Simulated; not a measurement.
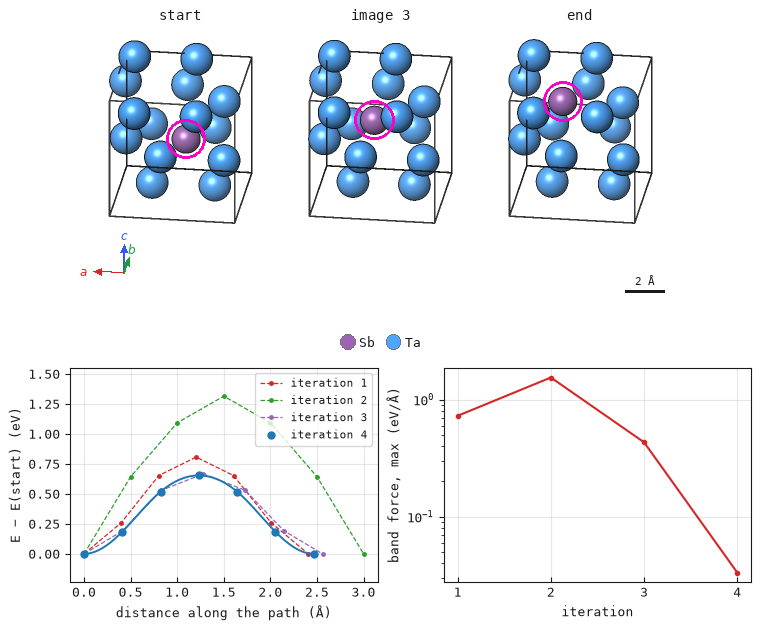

NEB run on a defect cell of composition Ta$_{14}$Sb (15 atoms in the cell). Images are numbered from 0 (start) to 6 (end). The plot follows the band through its iterations. The picture is a spheres-only view of the simulation cell (origin moved), seen from a free direction. The moving atom is ringed, with any periodic copies.

All numbers below come from DFT PBE, scalar-relativistic, plane waves, PAW.

Input file:
```yaml
crystal:
  lattice:
    - [6.6381247865, 0.0, 0.0]
    - [0.0, 6.6381247865, 0.0]
    - [0.0, 0.0, 6.6381247865]
  atoms:
    - { symbol: Sb, position: [0.016294356, 0.016294356, 0.016294356] }
    - { symbol: Ta, position: [0.4943994471, 0.003072502, 0.003072502] }
    - { symbol: Ta, position: [0.003072502, 0.4943994471, 0.003072502] }
    - { symbol: Ta, position: [0.003072502, 0.003072502, 0.4943994471] }
    - { symbol: Ta, position: [0.4985900307, 0.4985900307, -0.0019485894] }
    - { symbol: Ta, position: [0.4985900307, -0.0019485894, 0.4985900307] }
    - { symbol: Ta, position: [0.7437973882, 0.2545514695, 0.2545514695] }
    - { symbol: Ta, position: [-0.0019485894, 0.4985900307, 0.4985900307] }
    - { symbol: Ta, position: [0.2545514695, 0.7437973882, 0.2545514695] }
    - { symbol: Ta, position: [0.2545514695, 0.2545514695, 0.7437973882] }
    - { symbol: Ta, position: [0.4931292809, 0.4931292809, 0.4931292809] }
    - { symbol: Ta, position: [0.7454755892, 0.7454755892, 0.250574755] }
    - { symbol: Ta, position: [0.7454755892, 0.250574755, 0.7454755892] }
    - { symbol: Ta, position: [0.250574755, 0.7454755892, 0.7454755892] }
    - { symbol: Ta, position: [0.7503741795, 0.7503741795, 0.7503741795] }
basis:
  ecutwfc: 420
  xc_grid: 2
kpoints:
  mp_grid: { grid: [4, 4, 4], shift: [0.5, 0.5, 0.5] }
hamiltonian:
  xc: pbe
scf:
  occupations: { method: gaussian, width: 0.1 }
output:
  forces: true
neb:
  images: 5
  f_tol: 0.05
  max_iterations: 70
  order_check: false
  final_atoms:
    - { symbol: Sb, position: [0.2337060245, 0.2337060245, 0.2337060245] }
    - { symbol: Ta, position: [0.5062025369, -0.0045513869, -0.0045513869] }
    - { symbol: Ta, position: [-0.0045513869, 0.5062025369, -0.0045513869] }
    - { symbol: Ta, position: [-0.0045513869, -0.0045513869, 0.5062025369] }
    - { symbol: Ta, position: [0.5045243137, 0.5045243137, -0.0005748992] }
    - { symbol: Ta, position: [0.5045243137, -0.0005748992, 0.5045243137] }
    - { symbol: Ta, position: [0.7556005199, 0.2469274674, 0.2469274674] }
    - { symbol: Ta, position: [-0.0005748992, 0.5045243137, 0.5045243137] }
    - { symbol: Ta, position: [0.2469274674, 0.7556005199, 0.2469274674] }
    - { symbol: Ta, position: [0.2469274674, 0.2469274674, 0.7556005199] }
    - { symbol: Ta, position: [0.4996259004, 0.4996259004, 0.4996259004] }
    - { symbol: Ta, position: [0.7514099796, 0.7514099796, 0.2519484004] }
    - { symbol: Ta, position: [0.7514099796, 0.2519484004, 0.7514099796] }
    - { symbol: Ta, position: [0.2519484004, 0.7514099796, 0.7514099796] }
    - { symbol: Ta, position: [0.7568707696, 0.7568707696, 0.7568707696] }
```

Run as
```bash
dft run input.yaml --threads 4 --pin off --max-ram 8192MiB --backend cpu --events-out ev --progress --plain --runs-dir out
```

**How did the profile develop, and is the result final?**

The run is converged, with reservations. The band converged in 4 iterations. The largest component of the band force went from 0.73 to 0.033 eV/Å. The climbing image converged on the top of the path. Its curvatures weren't checked. The first iteration put the highest image at 0.81 eV. The two ends have the same energy, and the highest point, image 3, lies 0.65 eV above the start.

Limits of the set-up: the periodic images lie only 6.6 Å apart, so the values are limited by the cell's size.

Cost: 24 min on 4 threads of Arm Neoverse V1 (shared host), peak memory 4.3 GiB.
